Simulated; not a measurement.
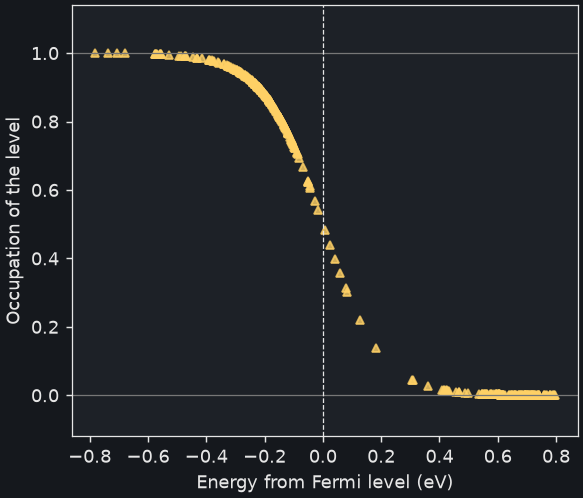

Occupations of the one-electron levels of the k mesh against their energy, from a run on HoAg, space group Pm-3m (No. 221), 2 atoms in the cell, with the program.

Q: Which smearing scheme was used (Fermi-Dirac, Gaussian, Methfessel-Paxton or cold), and about what width?

A: Fermi-Dirac smearing with a width of 0.1 eV. The occupations stay between 0 and 1 and have long exponential tails; the slope at the Fermi level is 1/(4 × width).

Time and hardware: the run behind this (2 atoms in its input) took 49 s on one thread of Arm Neoverse V1. The host was shared, so the time is rough. The program was a development build.
